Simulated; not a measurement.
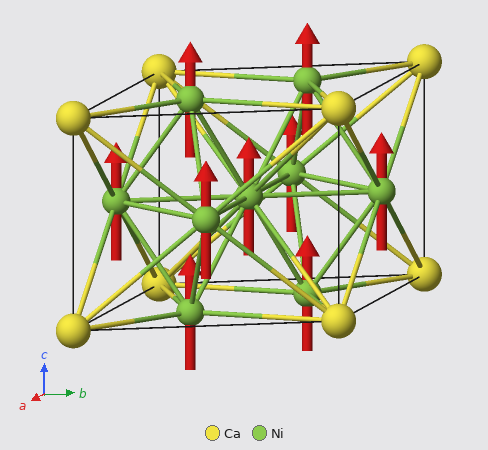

View slightly off an axis, drawn as a ball-and-stick model. Thin lines show the simulation cell, with boundary atoms drawn in all their periodic places. Arrows are the site magnetic moments above 0.25 μB; longer means larger, and red and blue are up and down (without spin-orbit coupling the axis itself is arbitrary).

This is the state reached for CaNi₅. Run with DFT PBE, scalar-relativistic, plane waves, PAW and these settings: 420 eV cutoff, a 12×12×10 k-point grid, Gaussian smearing of 0.1 eV, collinear spins.

Q: Name the magnetic order and give the moments.

A: Ferromagnetic (within this cell). Site moments: 5 Ni +0.5 μB. The net spin moment of the whole cell is 2.2 μB.

The cell started as a structure listed in the Materials Project. Atoms and cell were optimised with DFT PBE, scalar-relativistic, plane waves, PAW.

The PBE cell relaxation behind this (6 atoms in its input) needed 7.7 min (wall time) on one thread of Arm Neoverse V1, with a peak memory of 0.99 GiB. The host was shared, so the time is rough. The program was a development build.
